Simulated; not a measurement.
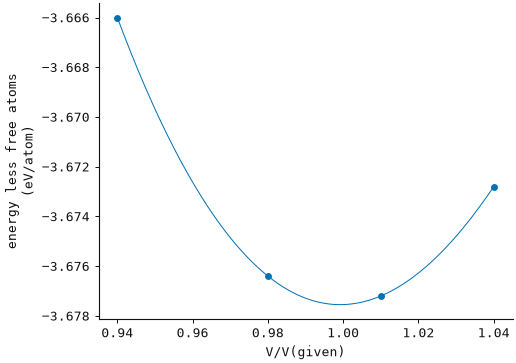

The picture above shows the energy less free atoms against V/V(given) for Be, space group P4_2/mnm (No. 136).

Starting cell:
```cif
data_structure
_symmetry_space_group_name_H-M 'P 1'
_symmetry_Int_Tables_number 1
_cell_length_a 3.7468
_cell_length_b 3.7468
_cell_length_c 2.2813
_cell_angle_alpha 90.000
_cell_angle_beta 90.000
_cell_angle_gamma 90.000
_cell_volume 32.03
loop_
_atom_site_label
_atom_site_type_symbol
_atom_site_fract_x
_atom_site_fract_y
_atom_site_fract_z
_atom_site_occupancy
Be1 Be 0.29740 0.29740 0.00000 1
Be2 Be 0.70260 0.70260 0.00000 1
Be3 Be 0.20260 0.79740 0.50000 1
Be4 Be 0.79740 0.20260 0.50000 1
```

How it was computed, with an electronic-structure code: periodic Kohn-Sham DFT of a crystal at fixed atoms, scaled to the stated factor times the given cell; pressure positive in compression, energy less spherical unpolarised free atoms. Level: PBE.

- method: all-electron LAPW
- relativity: scalar
- k mesh: 9×9×14
- occupations: Fermi–Dirac
- smearing width: 0.05 eV
- basis error target: 1 (meV/atom)
- nucleus: Gaussian

V(given) is 8.01 Å³/atom.

From this curve and the settings, what does the calculation give for the pressure at the same points?

The pressure falls from 8.1 GPa at V/V(given) 0.94 to −4.4 GPa at 1.04, and changes sign near 1.00.

| V/V(given) | pressure (GPa) |
| --- | --- |
| 0.94 | 8.1 |
| 0.98 | 2.4 |
| 1.01 | −1.2 |
| 1.04 | −4.4 |

Caveats: the atomic fractions, and in a volume scan the shape, are frozen while scaling, which makes layered, chain and framework solids too stiff.

Timing: 4 timed runs behind this (inputs of 4 atoms) needed 6.9 to 9.6 s of wall time each, on one thread of Intel Xeon Platinum 8375C (Ice Lake). Launch command: `dft run input.yaml --threads 1 --pin off --max-ram 6144MiB --backend cpu --events-out ev --progress --plain --runs-dir out`. The hosts were shared, and the program was a development build.
